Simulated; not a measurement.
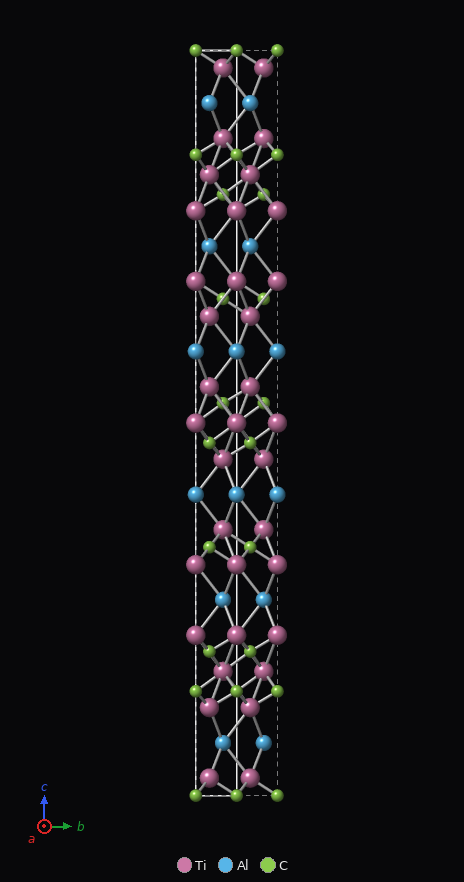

A ball-and-stick rendering, viewed along the a axis. The solid frame is a single conventional unit cell within a 2×2×1 block.

Cell parameters: a = 3.07 Å, b = 3.07 Å, c = 48.62 Å, α = 90.00°, β = 90.00°, γ = 120.00°.

Treated as bonds: Al–Ti up to 3.33 Å, C–Ti up to 2.66 Å, Ti–Ti up to 2.95 Å (cut-off distances).

The composition is Ti5Al2C3.

**Lattice type?**

Rhombohedral (trigonal R) lattice; the crystal system is trigonal.

**What coordination do the elements have?**

Taking every contact within bonding distance, one finds Ti 9 to 12 (mean 9.6), Al 6 and C 6. Some metal-metal contacts may not be counted.

It derives from a structure listed in the Materials Project. Earlier steps of the study may have refined or changed the cell and positions. It was set up as input for a calculation with the program.

The PBE single point behind this (10 atoms in its input) lasted 0.04 s of wall time on 2 threads of Arm Neoverse N1. The host was shared, and the program was a development build.
